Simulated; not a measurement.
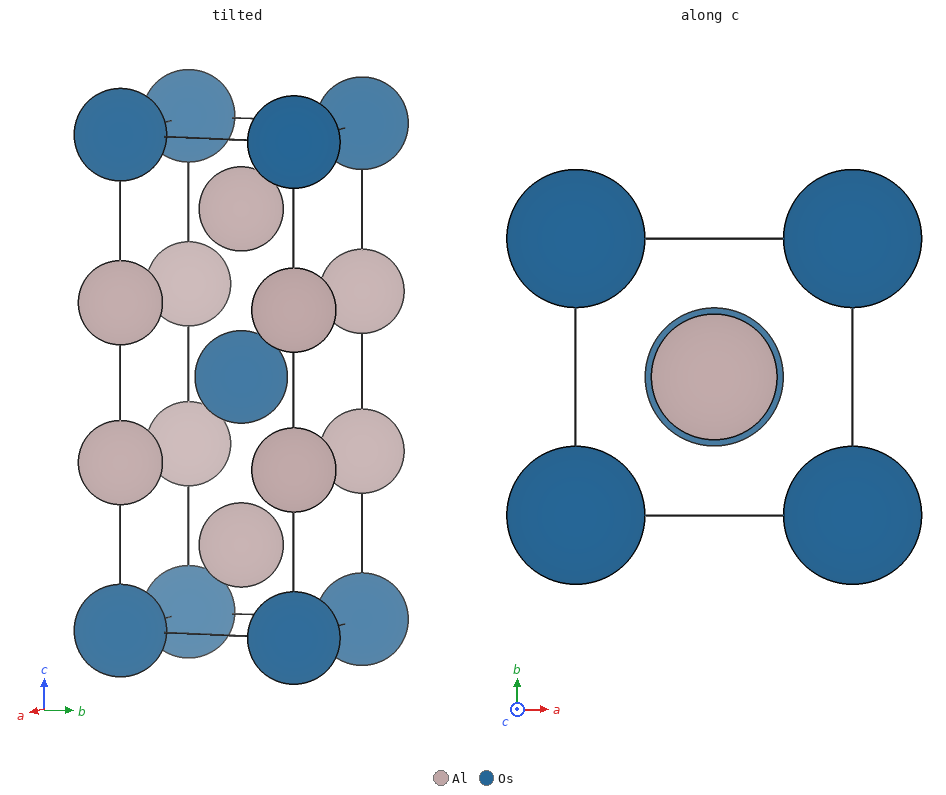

A spheres-only rendering, viewed slightly off an axis and along the c axis. The wireframe shows the conventional unit cell.

Al₂Os, space group I4/mmm (No. 139), a = 3.103 Å, b = 3.103 Å, c = 8.308 Å, α = 90.00°, β = 90.00°, γ = 90.00°. Starting structure: a structure listed in the Materials Project. The cell was then strained or its atoms displaced on purpose. The program was used for an electronic-structure calculation on it.

This one geometry was computed with an electronic-structure code (DFT, plane waves, PAW) at three levels of theory: HSE06, r2SCAN and PBE. It was relaxed with r2SCAN and then strained.

Question: Which level gives the highest pressure at this volume, and what does that say about its equilibrium volume?

Answer: Highest: PBE (11.9 GPa), which points to the largest equilibrium volume. Lowest, with the smallest volume: HSE06 (6.3 GPa). Levels within 0.5 GPa of each other can't be told apart.

Question: How does the band gap change with the level of theory?

Answer: PBE: a gap of 0.36 eV, indirect; r2SCAN: a gap of 0.51 eV, indirect; HSE06: a gap of 1.05 eV, indirect.

Question: Collect the results in a table.

Answer:
| level | cutoff (eV) | k-mesh of the run's cell | gap (eV) | pressure (GPa) |
| --- | --- | --- | --- | --- |
| HSE06 | 420 | 8×8×8 | 1.05 | 6.3 |
| r2SCAN | 500 | 12×12×12 | 0.51 | 7.7 |
| PBE | 420 | 12×12×12 | 0.36 | 11.9 |

Gaps are taken on the k-mesh, the band path or extra points of each run.

Wall-clock times with 3 atoms in the input: PBE single point, 2.2 s; r2SCAN single point, 4.4 s; HSE06 single point, 1.9 min. They ran on 4 threads of Arm Neoverse V1. Launch command: `dft run input.yaml --threads 4 --pin off --max-ram 4608MiB --backend cpu --events-out ev --progress --plain --runs-dir out`. Each time covers all that its run computed. The hosts were shared with other jobs. The program was a development build.
